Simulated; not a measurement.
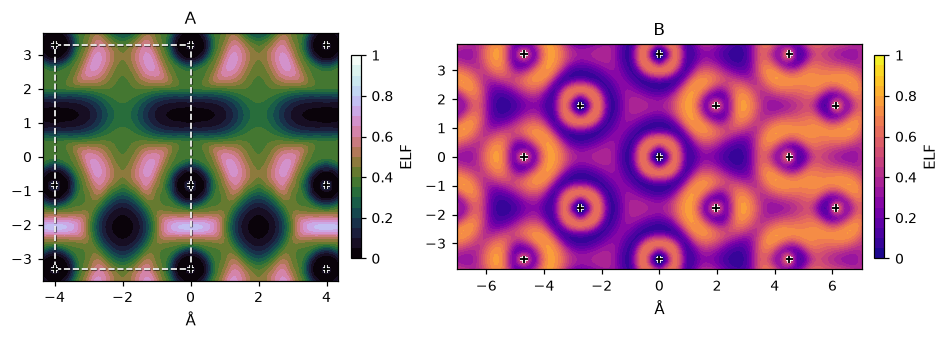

The ELF of 2 systems, each on a plane through atoms (crosses mark nuclei in the plane).

Level of theory: DFT PBEsol, scalar-relativistic, plane waves, PAW.

System 1: TiSi$_{2}$, the (100) plane of the conventional cell. Space group Cmcm; a cell that goes back to a database of computed crystals (as listed there, or changed since), not necessarily the ambient phase; computed without spin polarisation.

System 2: Ge, the (100) plane of the conventional cell. Space group P6₃/mmc; a cell that goes back to a database of computed crystals (as listed there, or changed since), not necessarily the ambient phase.

```xyz
4
Lattice="3.9986 0.0000 0.0000 -1.9993 3.4629 0.0000 0.0000 0.0000 6.5921" Properties=species:S:1:pos:R:3 pbc="T T T"
Ge    1.9993    1.1543    0.4138
Ge    0.0000    2.3086    3.7099
Ge    1.9993    1.1543    2.8822
Ge    0.0000    2.3086    6.1782
```

> Which map belongs to which system?

Panel A is system 2, Ge: the plane holds Ge. Ge–Ge (2.47 Å): the ELF peaks at about 0.75 between the atoms. Panel B is system 1, TiSi$_{2}$: the plane holds Ti and Si. Si–Si (2.39 Å): the ELF peaks at about 0.70 between the atoms.

Of two timed runs behind this (PBEsol cell relaxation; inputs of 4 to 6 atoms), the shorter needed 24 s of wall time and the longer 94 s, on 1 to 2 threads of Intel Xeon 6975P-C (Granite Rapids) or Intel Xeon Platinum 8259CL (Skylake/Cascade Lake). The hosts were shared with other jobs. The program was a development build.
